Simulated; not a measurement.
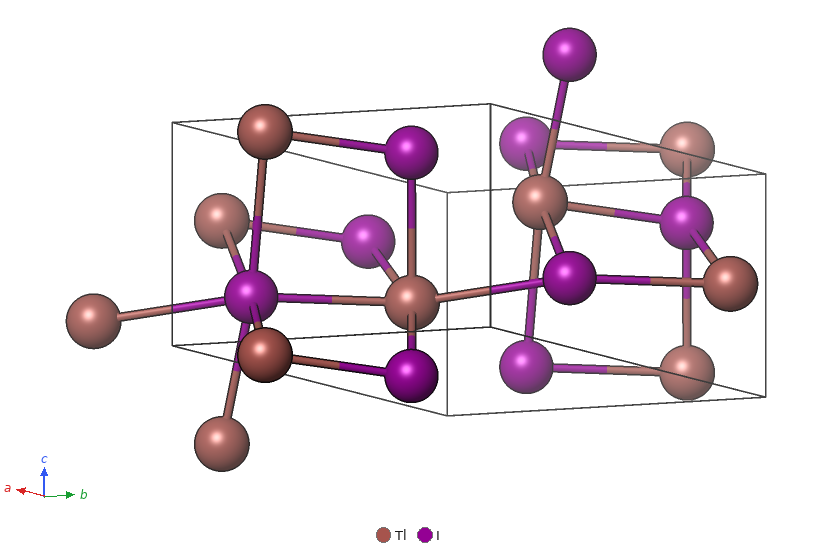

The crystal in a ball-and-stick representation, seen from a general direction. The parallelepiped is the simulation cell. Bonded neighbours in the next cells are drawn too.

Here is the input:
```yaml
crystal:
  lattice:
    - [2.291, -6.46, 0.0]
    - [2.291, 6.46, 0.0]
    - [0.0, 0.0, 5.251]
  atoms:
    - { symbol: Tl, position: [0.6262964226, 0.4304053716, 0.2747388708] }
    - { symbol: Tl, position: [0.4102964226, 0.6464053716, 0.7747388708] }
    - { symbol: I, position: [0.8667, 0.1333, 0.25] }
    - { symbol: I, position: [0.1333, 0.8667, 0.75] }
basis:
  ecutwfc: 420
kpoints:
  mp_grid: { grid: [6, 6, 6] }
hamiltonian:
  xc: lda
scf:
  occupations: { method: gaussian, width: 0.05 }
output:
  forces: true
  stress: true
  eigenvalues: true
  write_density: true
  write_potential: true
  elf: true
  volumetric_format: npy
```
Run as:
```sh
dft run input.yaml --threads 1 --pin off --max-ram 2560MiB --backend cpu --events-out ev --progress --plain --runs-dir out
```

Computational set-up: DFT LDA, scalar-relativistic, plane waves, PAW, E_cut = 420 eV, Brillouin-zone sampling on a 6×6×6 mesh, Gaussian smearing of 0.05 eV, no spin polarisation.

> Classify it as metallic or gapped, with the value.

A semiconductor at this level, with a gap of 1.95 eV on the k-mesh (the true edges may lie between mesh points, so the gap can be somewhat smaller).

> Give the pressure and its sign.

The computed pressure is -1.8 GPa (stretched: it would shrink).

The cell started as a structure as deposited in the Crystallography Open Database. The cell was then strained or its atoms displaced on purpose. It was run through an electronic-structure code as a DFT input.

The LDA single point behind this (4 atoms in its input) took 73 s of wall time on one thread of Arm Neoverse V1, with a peak memory of 0.64 GiB. The host was shared, so the time is rough. The program was a development build.
